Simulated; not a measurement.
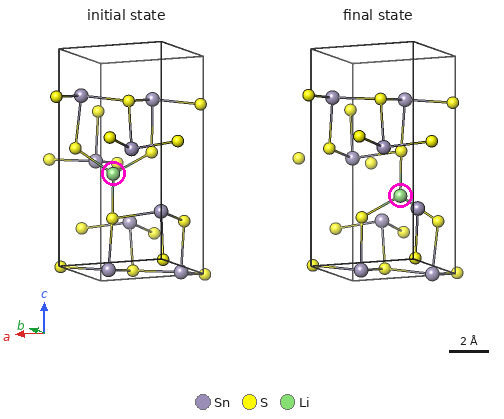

The two relaxed end points of a path for a defect cell of composition LiSn8S8 (cell charge +1) (17 atoms in the cell). Style: ball-and-stick. Shown: the simulation cell (origin moved), from a free direction. The moving atom is ringed, with any periodic copies. Bonds to atoms that aren't drawn are left out.

All numbers below come from an electronic-structure code, DFT PBE, scalar-relativistic, plane waves, PAW.

Input file:
```yaml
crystal:
  lattice:
    - [0.0, 4.0222570507, -4.4565669463]
    - [0.0, 4.0222570507, 4.4565669463]
    - [11.4474430525, 0.0, 0.0]
  atoms:
    - { symbol: Sn, position: [0.9441354133, 0.3058788419, 0.6112768929] }
    - { symbol: Sn, position: [0.4381946545, 0.8117961825, 0.6182811563] }
    - { symbol: Sn, position: [0.054529866, 0.689821324, 0.3905407557] }
    - { symbol: Sn, position: [0.5601983387, 0.1955342185, 0.3905299214] }
    - { symbol: Sn, position: [0.934180142, 0.8224494947, 0.8626984616] }
    - { symbol: Sn, position: [0.4275448707, 0.3158505652, 0.8626637565] }
    - { symbol: Sn, position: [0.156726672, 0.0932713765, 0.1332749909] }
    - { symbol: Sn, position: [0.5634708078, 0.686639906, 0.1292274611] }
    - { symbol: S, position: [0.1153428264, 0.1346820832, 0.3573956005] }
    - { symbol: S, position: [0.6117772902, 0.6382609735, 0.3546226686] }
    - { symbol: S, position: [0.8873001777, 0.8617277409, 0.6358836757] }
    - { symbol: S, position: [0.3882705156, 0.3626821767, 0.6358551794] }
    - { symbol: S, position: [0.1257514347, 0.6533015047, 0.1531450808] }
    - { symbol: S, position: [0.5966800712, 0.1243967365, 0.15314435] }
    - { symbol: S, position: [0.8808739006, 0.3691029252, 0.841134266] }
    - { symbol: S, position: [0.3858539811, 0.8641263562, 0.84685565] }
    - { symbol: Li, position: [0.866956669, 0.3831439597, 0.0455822715] }
total_charge: 1
basis:
  ecutwfc: 420
  xc_grid: 2
kpoints:
  mp_grid: { grid: [3, 3, 2], shift: [0.0, 0.0, 0.5] }
hamiltonian:
  xc: pbe
scf:
  occupations: { method: gaussian, width: 0.02 }
output:
  forces: true
neb:
  images: 5
  f_tol: 0.05
  max_iterations: 70
  order_check: false
  final_atoms:
    - { symbol: Sn, position: [0.9398016613, 0.3044657815, 0.6094700786] }
    - { symbol: Sn, position: [0.445470134, 0.810178676, 0.6094592443] }
    - { symbol: Sn, position: [0.0618053455, 0.6882038175, 0.3817188437] }
    - { symbol: Sn, position: [0.5558645867, 0.1941211581, 0.3887231071] }
    - { symbol: Sn, position: [0.9365291922, 0.813360094, 0.8707725389] }
    - { symbol: Sn, position: [0.343273328, 0.4067286235, 0.8667250091] }
    - { symbol: Sn, position: [0.0724551293, 0.1841494348, 0.1373362435] }
    - { symbol: Sn, position: [0.565819858, 0.6775505053, 0.1373015384] }
    - { symbol: S, position: [0.1117294844, 0.1373178233, 0.3641448206] }
    - { symbol: S, position: [0.6126998223, 0.6382722591, 0.3641163243] }
    - { symbol: S, position: [0.8882227098, 0.8617390265, 0.6453773314] }
    - { symbol: S, position: [0.3846571736, 0.3653179168, 0.6426043995] }
    - { symbol: S, position: [0.1141460189, 0.6358736438, 0.15314435] }
    - { symbol: S, position: [0.6191260994, 0.1308970748, 0.158865734] }
    - { symbol: S, position: [0.9033199288, 0.3756032635, 0.84685565] }
    - { symbol: S, position: [0.3742485653, 0.8466984953, 0.8468549192] }
    - { symbol: Li, position: [0.633043331, 0.1168560403, -0.0455822715] }
```

Run as
```bash
dft run input.yaml --threads 4 --pin off --max-ram 10240MiB --backend cpu --events-out ev --progress --plain --runs-dir out
```

**Predict the minimum-energy path and its barrier.**

The barrier is about 0.196 eV in both directions, with image 3 at the top; the ends have the same energy. The Li atom travels furthest, 2.27 Å from end to end, along [−3 −3 −1], on a path that bends up to 0.08 Å away from the straight line. At the highest image its nearest neighbour (S) is 2.28 Å away, against 2.34 Å at the start, and the surrounding atoms stand up to 0.33 Å off the mean of their end positions. The band converged in 16 iterations. The largest component of the band force went from 1 to 0.014 eV/Å. The climbing image converged on the top of the path. Its curvatures weren't checked.

Energies of the converged images:

```tsv
image	path (Å)	E (eV)
0	0.00	0.000
1	0.56	0.054
2	1.12	0.170
3	1.68	0.196
4	2.23	0.165
5	2.78	0.053
6	3.33	0.000
```

The geometry at the top of the path:

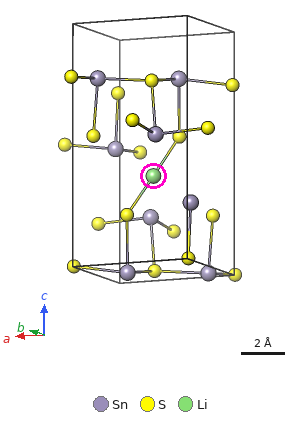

Limits of the set-up: the periodic images lie only 6.0 Å apart, so the values are limited by the cell's size; the cell is charged, on a uniform background, and energies carry no finite-size correction.

Cost: 20 min on 4 threads of Arm Neoverse V1 (shared host), peak memory 2.6 GiB.
